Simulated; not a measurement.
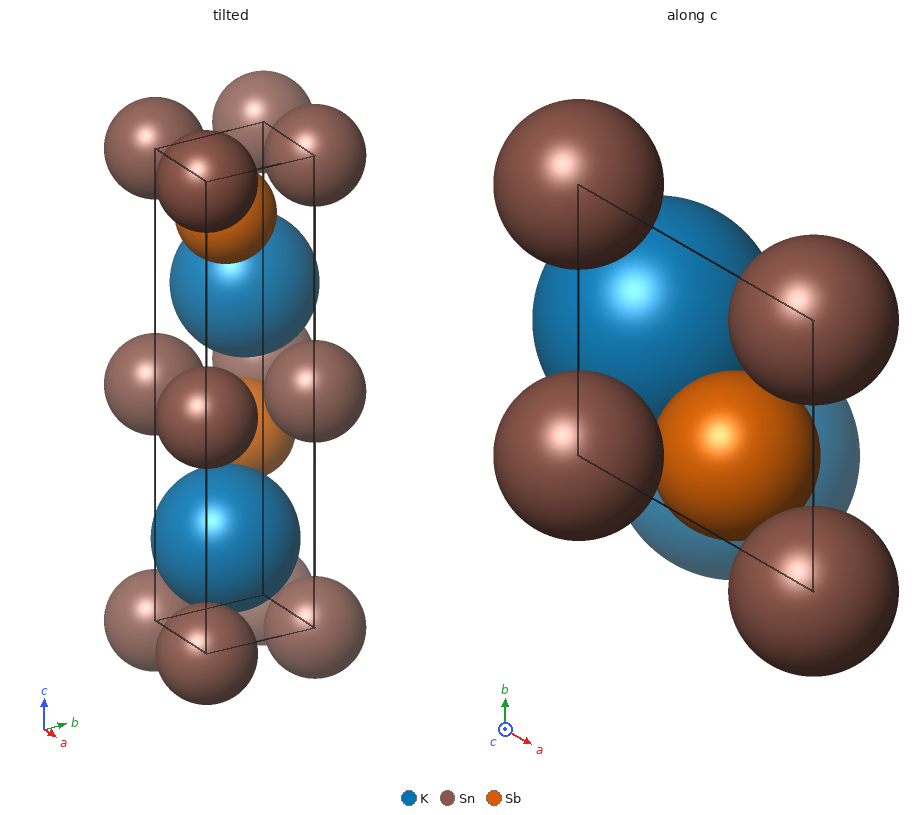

Figure: space-filling view slightly off an axis and along the c axis. The conventional unit cell is drawn as a box.

KSnSb, space group P6_3mc (No. 186), a = 4.416 Å, b = 4.416 Å, c = 13.095 Å, α = 90.00°, β = 90.00°, γ = 120.00°. The structure comes from a structure as deposited in the Crystallography Open Database. Earlier steps of the study may have refined or changed the cell and positions. It was the input of a calculation with the program.

This one geometry was computed with an electronic-structure code (DFT, plane waves, PAW) at six levels of theory: LDA, r2SCAN, PBE0, HSE06, PBE and r2SCAN0. It was relaxed beforehand with r2SCAN.

Q: Which level gives the highest pressure at this volume, and what does that say about its equilibrium volume?

A: Highest: PBE (0.8 GPa), which points to the largest equilibrium volume. Lowest, with the smallest volume: LDA (-1.8 GPa). Levels within 0.5 GPa of each other can't be told apart.

Q: How does the band gap change with the level of theory?

A: LDA: a gap of 0.22 eV, indirect; PBE: a gap of 0.27 eV, indirect; r2SCAN: a gap of 0.54 eV, indirect; HSE06: a gap of 0.67 eV, indirect; PBE0: a gap of 1.21 eV, indirect; r2SCAN0: a gap of 1.42 eV, indirect, though the smallest direct gap is only 1 meV larger.

Q: Collect the results in a table.

A:
| level | cutoff (eV) | k-mesh of the run's cell | gap (eV) | pressure (GPa) |
| --- | --- | --- | --- | --- |
| LDA | 420 | 6×6×2 | 0.22 | -1.8 |
| r2SCAN | 500 | 6×6×2 | 0.54 | 0.0 |
| PBE0 | 420 | 6×6×2 | 1.21 | -0.2 |
| HSE06 | 420 | 6×6×2 | 0.67 | -0.1 |
| PBE | 420 | 6×6×2 | 0.27 | 0.8 |
| r2SCAN0 | 500 | 6×6×2 | 1.42 | -0.7 |

Gaps are taken on the k-mesh, the band path or extra points of each run.

Timing: 6 timed runs behind this (inputs of 6 atoms) needed 5.4 s to 1.8 min of wall time each (median 44 s), on 2 threads of AMD EPYC 7R13 (Zen 3), plus one NVIDIA H100 GPU for 3 of the runs. Of these: LDA single point, 5.4 s on 2 threads; PBE band structure, 16 s on 2 threads; r2SCAN0 single point, 73 s on one NVIDIA H100 GPU, with 2 threads; PBE0 single point, 1.8 min on one NVIDIA H100 GPU, with 2 threads. The times give a sense of scale, and aren't a controlled comparison. The hosts were shared, so the times are rough. The program was a development build.
